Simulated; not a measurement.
A periodic structure is given below.

Space group P6_3mc (No. 186). a = 4.245 Å, b = 4.245 Å, c = 6.926 Å, α = 90.00°, β = 90.00°, γ = 120.00°
```csv
atom,site,symmetry,x,y,z
Li,2a,3m.,0.0000,0.0000,0.1523
Be,2b,3m.,0.3333,0.6667,0.0073
Sb,2b,3m.,0.3333,0.6667,0.3904
```

### Say what kind of structure these coordinates give.

Formula: LiBeSb. It takes space group P6_3mc (No. 186) on a primitive hexagonal lattice. It has 6 atoms to the cell (2 Li, 2 Be, 2 Sb). Li is coordinated by six Sb and three Be (2.95 to 3.05 Å to Sb, 2.65 Å to Be). Each Be atom has four Sb and three Li (2.58 to 2.65 Å to Sb, 2.65 Å to Li) around it. Around each Sb lie six Li and four Be (2.95 to 3.05 Å to Li, 2.58 to 2.65 Å to Be). The bonds build a three-dimensional framework.

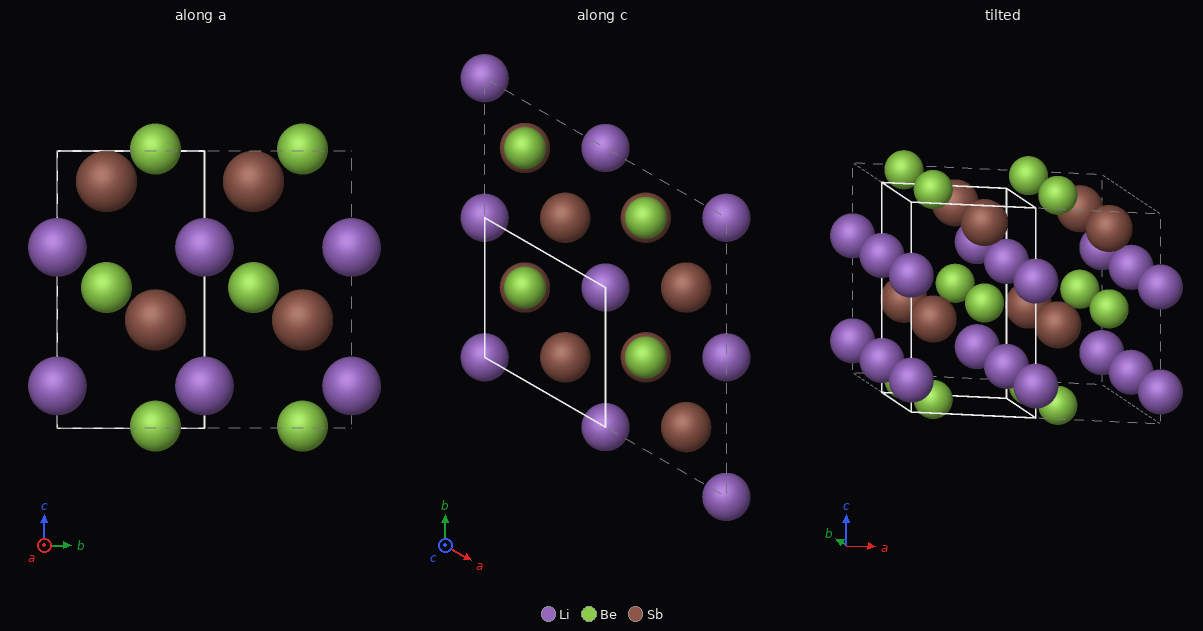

Crystal structure, spheres-only style, seen along the a axis, along the c axis and slightly off an axis. The solid frame is a single conventional unit cell within a 2×2×1 block. Colours: lithium purple, beryllium green, antimony brown.

The structure was taken from a structure as deposited in the Crystallography Open Database. It was relaxed with the program, DFT PBE, scalar-relativistic, plane waves, PAW under a constraint or pressure on the cell, so some stress remains.

The run behind this (6 atoms in its input) took 46 s (wall time) on one thread (processor not recorded). The program was a development build.
